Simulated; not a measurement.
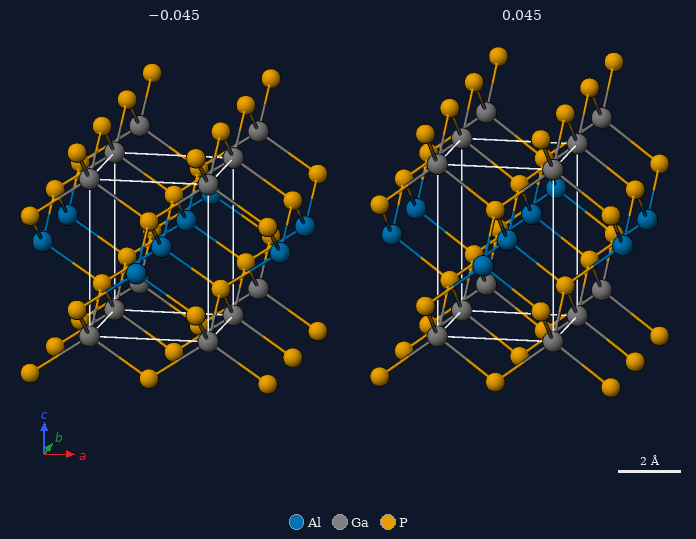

Solid AlGaP₂ (set up in P-4m2), under uniaxial strain along c (a, b and atoms relaxed), with energies (extrapolated to zero smearing) counted from the relaxed crystal, which is the row at zero. The picture shows the first and the last member. Style: ball-and-stick. Shown: the cell of the calculation, repeated 1 × 2 × 1 with one cell outlined, slightly off an axis.

Computed with an electronic-structure code: DFT PBE, scalar-relativistic, plane waves, PAW. Set-up: plane-wave cutoff 420 eV; k-point mesh 8 × 8 × 6; occupations gaussian; smearing width 0.02 eV; no spin polarisation; force threshold 0.008 eV/Å.

| strain | energy (meV/atom) | a (Å) | c (Å) | band gap (eV) |
| --- | --- | --- | --- | --- |
| −0.045 | 11.41 | 3.955 | 5.254 | 1.25 |
| −0.03 | 5.17 | 3.935 | 5.337 | 1.41 |
| −0.015 | 1.33 | 3.915 | 5.419 | 1.55 |
| 0.0 | 0.00 | 3.896 | 5.502 | 1.63 |
| 0.015 | ? | ? | ? | ? |
| 0.03 | 5.30 | 3.862 | 5.667 | 1.48 |
| 0.045 | 12.09 | 3.846 | 5.750 | 1.40 |

> One row is withheld. What does the calculation give there?

A parabola through three neighbouring rows (−0.015, 0.0, 0.03) gives, with Lagrange weights, (−0.3333)(1.33) + (1.0000)(0.00) + (0.3333)(5.30) = 1.32 meV/atom. The calculation gives 1.30 meV/atom (a = 3.879 Å, c = 5.585 Å). The estimate is 0.02 meV/atom too high. For the gap a parabola through the rows −0.015, 0.0, 0.03 gives 1.61 eV, and the calculation 1.56 eV (semilocal gaps, lower than measured ones as a rule). From the first member to the last: Al–P 2.368 → 2.398 Å, Ga–P 2.380 → 2.403 Å.

The whole series:

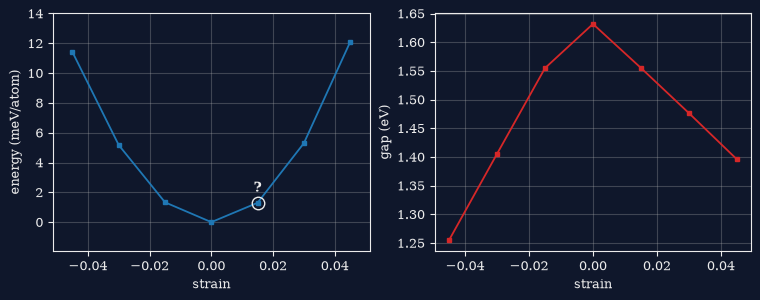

Wall-clock times with 4 atoms in the input, where recorded: PBE single point, 2.9 s on one thread of AMD EPYC 9R45 (Zen 5); PBE cell relaxation (6 runs), 40 to 70 s each on one thread of Intel Xeon Platinum 8259CL (Skylake/Cascade Lake). Launch command: `dft run input.yaml --threads 1 --pin off --max-ram 2560MiB --backend cpu --events-out ev --progress --plain --runs-dir out`. Each time covers all that its run computed. The hosts were shared with other jobs. The program was a development build.
